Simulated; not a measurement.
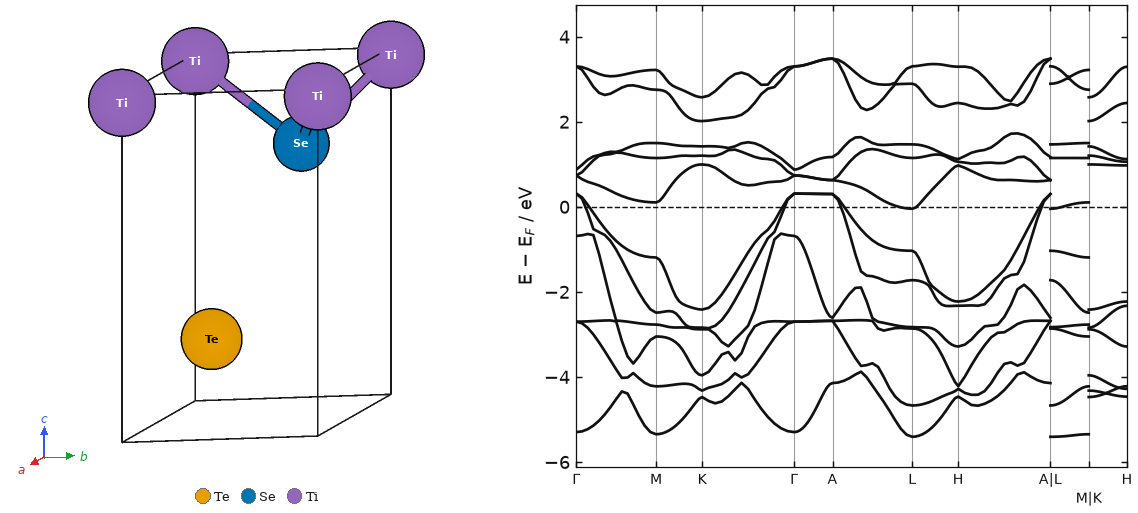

Band structure, beside the structure. Energies are counted from the Fermi level.

System: TiTeSe, space group P3m1 (No. 156), 3 atoms in the cell; a = 3.685 Å, c = 6.635 Å (hexagonal axes).

Computed with an electronic-structure code: r2SCAN, built-in PAW, no spin polarisation, no spin-orbit coupling, 8×8×4 k mesh, 500 eV cutoff, Fermi-Dirac smearing of 0.05 eV.

### Is there a gap at the Fermi level?

A metal: bands cross the Fermi level along this path.

### Which levels at A lie nearest to the Fermi level?

At A the nearest levels lie 2.61 eV below and 0.30 eV above the Fermi level.

Spin-orbit coupling is left out, which matters for Te and Se. The PAW data sets were made with another functional. The cell comes from a database of computed structures, and whether it is the stable form of this composition wasn't checked.

Cost: the r2SCAN band structure behind this (3 atoms in its input) needed 28 s of wall time on 2 threads of AMD EPYC 7R43 (Zen 3), with a peak memory of 0.66 GiB. The host was shared, so the time is rough. The program was a development build.
